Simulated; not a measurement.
**Run report: Ag$_{4}$HO, single-point calculation (part 2 of 2)**

Ag$_{4}$HO (slab, 6 atoms in the cell); DFT, PBEsol, plane waves, PAW, spin-polarised; cutoff 420 eV, 10×10×1 k-mesh, Gaussian smearing of 0.1 eV, collinear spins. The structure derives from an entry of the Crystallography Open Database. Some settings of this run were made unusual or wrong on purpose.

Geometry of the input (Å; fractional positions):
```
2.8669  0.0000  0.0000
0.0000  2.8669  0.0000
0.0000  0.0000  25.9616
Ag 0.5000  0.5000  0.3274
Ag 0.0000  0.0000  0.4055
Ag 0.4997  0.4996  0.4834
Ag -0.0010  -0.0006  0.5606
O  0.0071  0.4994  0.6234
H  -0.3133  0.4993  0.6375
```

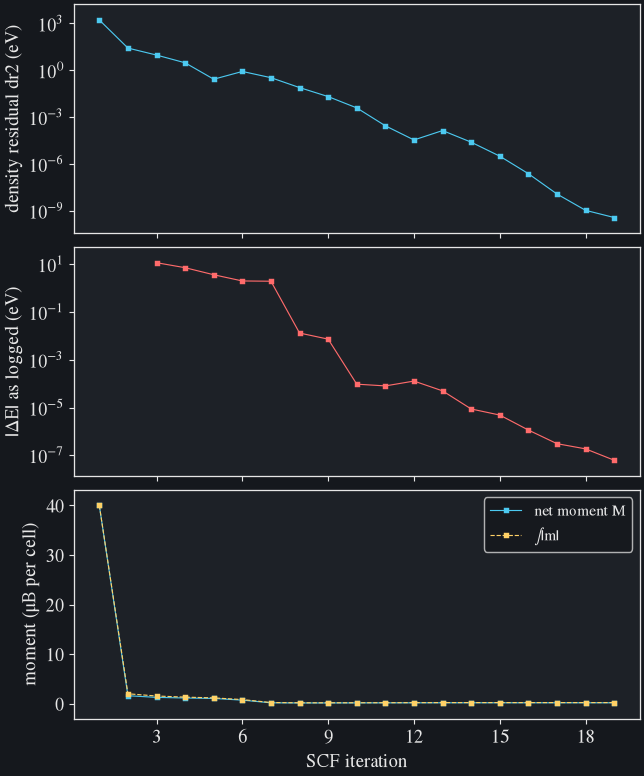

Convergence of the self-consistent field: density residual dr2, size of the energy change and magnetic moment against the SCF iteration. The residual falls unevenly and jumps up by a factor of two or more 2 times on the way down. The net moment goes from 40.0 to 0.2 μB per cell.

```
SCF converged after 19 iterations
Magnetization: 0.1845 μB (41.5923 up, 41.4077 down)
Absolute magnetization: 0.2265 μB (∫|ρ↑−ρ↓|, with the PAW one-centre terms)
Spin contamination: 0.0183 ħ² per cell (⟨S²⟩ above its minimum at these occupations)
Per-site moments (μB) at R_I (Å): [(-0.001192904722919782, 1.1825977688249998), (-0.002674854501188868, 1.1811936542963801), (-0.00033281310138523316, 1.175331628902626), (0.045467649050365426, 0.8950510750833572), (0.0588722388849891, 0.4081888087895052), (-0.0007459546729106765, 0.4081888087895052)]
Free energy (F): -30663.504278 eV
Harris-Foulkes:  -30663.504278 eV  (|F-HF|=4.54e-9)
Internal energy: -30663.495228 eV  (E = F + TS)
E sigma→0 (E₀):  -30663.499753 eV
Entropy (-TS):   -0.009050 eV (-1.508 meV/atom)
Fermi energy:    2.240403 eV
Dipole field:    D = -0.067442 V/Å  (p = -0.079529 e·Å, saw-weighted, corrected)
Work function:   Φ+ = 6.2259 eV   Φ− = 4.4749 eV
Levels:          The Fermi level and band energies are counted from a zero that moves with the ramp; work functions are not
--- Per-component energies (eV) ---
  E_band       = -2100.714797
  E_kinetic    = 2295.529850
  E_local      = -152305.024693  (includes V_loc(G=0)·N_el)
  E_nonlocal   = 381.642660
  E_hartree    = 75125.664323
  E_xc         = -813.995040
  E_vxc        = -1039.165558  (∫ρ·V_xc dr)
  E_paw        = -15491.477132  (= ΣΔE_a)
  E_vpaw       = -1681.692947  (= ΣTr[D̂ρ^β])
  E_aug_tail   = 0.002415  (compensation charges beyond the density's cutoff)
  E_efield     = 0.002682  (sawtooth field / dipole correction)
  E_vefield    = -3.330546  (∫n·V_field dr)
  E_ewald      = 60142.833462
  E_core_change = 1.326244  (= ΣΔE_core)
  E_smearing   = -0.009050  (= −TS)
  E_closure    = -0.000000  (closes the sum)
  Σ components = -30663.504278   (vs F -30663.504278, Δ=0.00e0)
--- Forces (eV/Å), atoms counted from 1 ---
  atom   1  Ag     0.00008458    -0.00000416     0.14584112
  atom   2  Ag    -0.00102373    -0.00136338    -0.14731152
  atom   3  Ag     0.00038229     0.00042689    -0.00202310
  atom   4  Ag     0.00109196     0.00093644    -0.01688578
  atom   5  O      0.00637487    -0.00074470     0.01249246
  atom   6  H     -0.00690786     0.00074889     0.00789200
  max |Σ_I F_I| component: 5.17e-6 eV/Å
--- Band table (eV; the first three rows and the last of 104) ---
  k-point 0 ↑: bands = ["-89.5838", "-89.4968", "-89.2674", "-89.0679", "-53.1087", "-53.0435", "-53.0402", "-52.9905", "-52.9515", "-52.9378", "-52.7593", "-52.7356", "-52.7343", "-52.5605", "-52.5438", "-52.5208", "-16.6436", "-5.1354", "-4.1793", "-3.9952", "-3.8343", "-3.5337", "-3.3336", "-2.9510", "-2.6298", "-2.3388", "-2.2669", "-2.0322", "-1.9295", "-1.5830", "-1.4804", "-1.3286", "-1.2628", "-1.2244", "-0.9288", "-0.8835", "-0.6214", "-0.5813", "-0.5063", "-0.4231", "0.1461", "0.8702", "1.9490", "3.0602", "6.3212", "6.7458", "7.8247", "8.4964", "9.1095", "10.2589", "10.6931", "12.2722", "12.7927", "13.8904", "13.9252", "14.5146", "15.3103", "16.0030", "16.0944", "16.4686", "18.0258", "18.5102", "18.5774", "18.7549", "18.7819", "19.1853", "19.6265", "19.9733", "20.0026", "20.6664", "20.6687", "21.1032", "21.1398", "21.2543"]
  k-point 1 ↑: bands = ["-89.5831", "-89.4962", "-89.2668", "-89.0673", "-53.1070", "-53.0515", "-53.0424", "-52.9890", "-52.9602", "-52.9373", "-52.7586", "-52.7431", "-52.7350", "-52.5598", "-52.5527", "-52.5202", "-16.6110", "-4.9387", "-4.0463", "-3.8652", "-3.7293", "-3.4057", "-3.3055", "-2.9438", "-2.6014", "-2.3784", "-2.2246", "-2.0965", "-1.9591", "-1.6909", "-1.5721", "-1.3858", "-1.2433", "-1.1672", "-1.1249", "-0.8666", "-0.7180", "-0.7004", "-0.5294", "-0.3744", "0.2899", "1.1009", "1.7805", "3.4538", "6.6035", "6.9713", "8.0028", "8.6703", "9.2624", "10.4246", "10.8019", "12.3614", "12.4683", "12.9389", "14.2174", "14.2525", "14.6328", "15.4597", "16.1296", "16.3358", "16.6603", "18.1172", "18.2653", "18.6135", "19.0035", "19.4326", "19.4893", "19.7093", "20.4790", "21.0684", "21.2676", "21.4410", "21.5903", "21.7818"]
  k-point 2 ↑: bands = ["-89.5814", "-89.4947", "-89.2653", "-89.0657", "-53.1035", "-53.0783", "-53.0396", "-52.9900", "-52.9802", "-52.9360", "-52.7662", "-52.7569", "-52.7334", "-52.5767", "-52.5574", "-52.5185", "-16.5247", "-4.4301", "-3.8151", "-3.6437", "-3.4062", "-3.3066", "-3.2238", "-2.6852", "-2.4580", "-2.3119", "-2.2124", "-2.1505", "-2.0328", "-1.8948", "-1.6907", "-1.5919", "-1.3702", "-1.2703", "-1.2299", "-0.9079", "-0.8610", "-0.6338", "-0.4112", "-0.3609", "0.2876", "1.1955", "2.1311", "4.3989", "7.2357", "7.6544", "8.5274", "9.1664", "9.6126", "9.8349", "10.8744", "11.1764", "11.5431", "12.8632", "13.2059", "13.6712", "14.8055", "15.2303", "15.7113", "15.9295", "16.4580", "17.1502", "17.9728", "18.3565", "18.6964", "18.7621", "19.2554", "19.4746", "19.6237", "19.7330", "20.0957", "20.3369", "20.9895", "21.5074"]
  k-point 51 ↓: bands = ["-89.5719", "-89.4833", "-89.2550", "-89.0135", "-53.1366", "-53.1315", "-53.0696", "-53.0335", "-53.0208", "-52.9863", "-52.8210", "-52.8196", "-52.7489", "-52.5904", "-52.5772", "-52.4925", "-15.5456", "-4.6923", "-3.9221", "-3.9137", "-3.7543", "-3.7296", "-3.2429", "-3.0675", "-2.8930", "-2.6121", "-1.9752", "-1.7717", "-1.7283", "-1.0688", "-0.9202", "-0.8981", "-0.6831", "-0.6240", "-0.3786", "-0.2766", "-0.1023", "0.0952", "1.0577", "1.3253", "4.7603", "5.1432", "6.7973", "7.6413", "9.2199", "9.3382", "9.4087", "9.6228", "10.2583", "10.3558", "11.2462", "11.5284", "11.5470", "12.2980", "12.7764", "12.8781", "13.7559", "14.0256", "14.9611", "14.9615", "15.8772", "15.9197", "16.2249", "16.3053", "16.4310", "16.4325", "17.0006", "17.1044", "17.1408", "17.1507", "17.5832", "17.7698", "17.8510", "17.8820"]
```

### What the run reported

```json
{"quantity": "outcome", "value": "converged"}
{"quantity": "electrons treated", "value": "83"}
{"quantity": "free energy", "value": "−30663.5043 eV"}
{"quantity": "Fermi energy", "value": "2.240 eV"}
{"quantity": "gap on the k-point mesh", "value": "none (metallic)"}
{"quantity": "net moment of the cell", "value": "0.18 μB"}
{"quantity": "integrated absolute moment", "value": "0.23 μB"}
{"quantity": "largest force (length of the vector)", "value": "0.147 eV/Å"}
{"quantity": "hardware", "value": "2 threads of Arm Neoverse V2, 24 GiB of memory available, shared host"}
{"quantity": "wall time", "value": "1.9 min (CPU time 3.8 min)"}
{"quantity": "peak memory", "value": "1.2 GiB"}
```

### Remarks

This input holds a deliberate fault: a spin that needn't suit the system (`magnetization`). The run converged; whether the setting changed the result can't be told without a sound run beside it.
